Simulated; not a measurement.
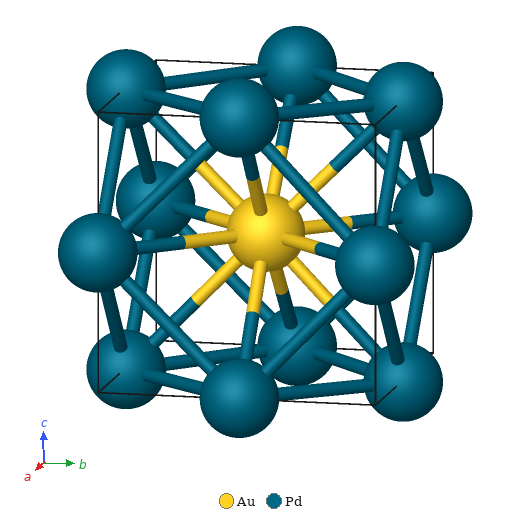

The figure gives a ball-and-stick picture of the atoms, viewed slightly off an axis. The parallelepiped is the unit cell.

Cell constants: a = 4.160 Å, b = 4.139 Å, c = 4.177 Å, α = 90.38°, β = 89.93°, γ = 90.06°.

Pairs joined by sticks: Au–Pd up to 3.26 Å, Pd–Pd up to 3.24 Å (cut-off distances).

**Which compound is drawn?**

Pd3Au. The cell holds 3 Pd, 1 Au, counting shared atoms by their share.

**To which atoms is each Au bonded?**

Twelve Pd in a cuboctahedral arrangement at about 2.9 to 3.0 Å.

**What extended units do the bonds make?**

The bonds build a three-dimensional framework.

**Which symmetric structure lies closest to this one?**

It is a distorted form of a primitive cubic structure, space group Pm-3m (No. 221) within 0.25 Å: Cu₃Au (L1₂) type.

It goes back to a structure listed in the Materials Project. The cell was then strained or its atoms displaced on purpose. A calculation with the program used it as input.

At this level of theory the cell isn't at rest (stretched, at -14 GPa), so its distances can differ from those at equilibrium, the more so the softer the solid.

The PBE single point behind this (4 atoms in its input) took 65 s of wall time on one thread (processor not recorded). Command: `dft run input.yaml --threads 1 --pin off --max-ram 1331MiB --backend cpu --events-out ev --progress --plain --runs-dir out`. The program was a development build.
